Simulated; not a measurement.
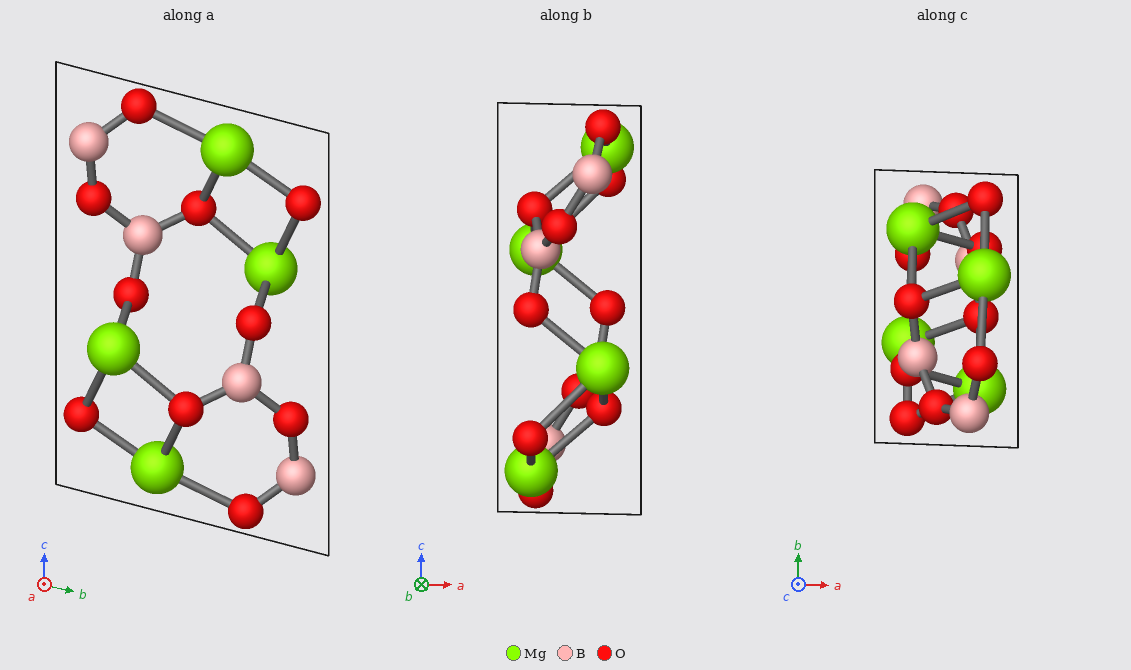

Structure drawing (ball-and-stick), viewed along the a axis, along the b axis and along the c axis. The frame is the conventional unit cell; atoms at its boundary are shown with their periodic copies.

Size of the cell: a = 3.16 Å, b = 6.22 Å, c = 9.31 Å, α = 104.66°, β = 90.75°, γ = 91.84°.

The bonds drawn are B–O up to 1.74 Å, Mg–O up to 2.62 Å (cut-off distances).

What composition does the cell have?

Mg2B2O5. The cell holds 4 Mg, 4 B, 10 O, counting shared atoms by their share.

What space-group symmetry does the structure have?

P-1 (No. 2).

How do the bonded atoms link up through the crystal?

The bonds build a three-dimensional framework.

The model was built from a structure as deposited in the Crystallography Open Database. Atoms and cell were optimised with the program, DFT PBE, scalar-relativistic, plane waves, PAW.

The PBE cell relaxation behind this (18 atoms in its input) took 2.4 min of wall time on 4 threads of Arm Neoverse V1. The host was shared with other jobs. The program was a development build.
